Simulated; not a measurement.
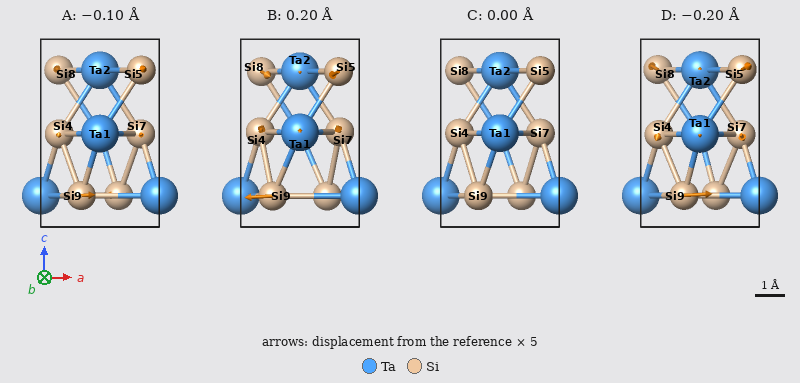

Crystalline TaSi₂ (P6_222): a normal mode at the zone centre (one arbitrary combination within a set of 2 degenerate modes) is frozen in with the cell fixed, the amplitude being the largest displacement of an atom. The picture is a ball-and-stick view of the cell of the calculation, seen along the b axis. Orange arrows: displacements from the reference.

Method: DFT PBE, scalar-relativistic, plane waves, PAW. Set-up: plane-wave cutoff 420 eV; k-point mesh 12 × 12 × 6; occupations gaussian; smearing width 0.15 eV; no spin polarisation. Energies (free energies at the smearing named) are counted from the relaxed crystal.

Question: Rank the frames from lowest to highest energy.

Answer: Lowest first: C (the amplitude 0.00 Å, 0 meV/cell), A (the amplitude −0.10 Å, 149 meV/cell), D (the amplitude −0.20 Å, 605 meV/cell), B (the amplitude 0.20 Å, 737 meV/cell). Over the whole scan: the harmonic wavenumber of the mode is 289 cm⁻¹, a stable vibration. Of the computed points the lowest is at the amplitude 0.00 Å, 0 meV/cell. The well is lopsided: at ±0.20 Å the energy is 1.2 times higher on the positive side. At the highest point the shortest interatomic distance is 2.25 Å, against 2.57 Å in the reference.

Wall-clock times, where recorded: PBE single point (6 runs, 9 atoms), 39 s to 2 min each; PBE phonon run, 11 min. They ran on 2 threads of Intel Xeon at 2.5 GHz (Skylake/Cascade Lake). Launch command: `dft run input.yaml --threads 2 --pin off --max-ram 5120MiB --backend cpu --events-out ev --progress --plain --runs-dir out`. This isn't a like-for-like benchmark. The hosts were shared, and the program was a development build.
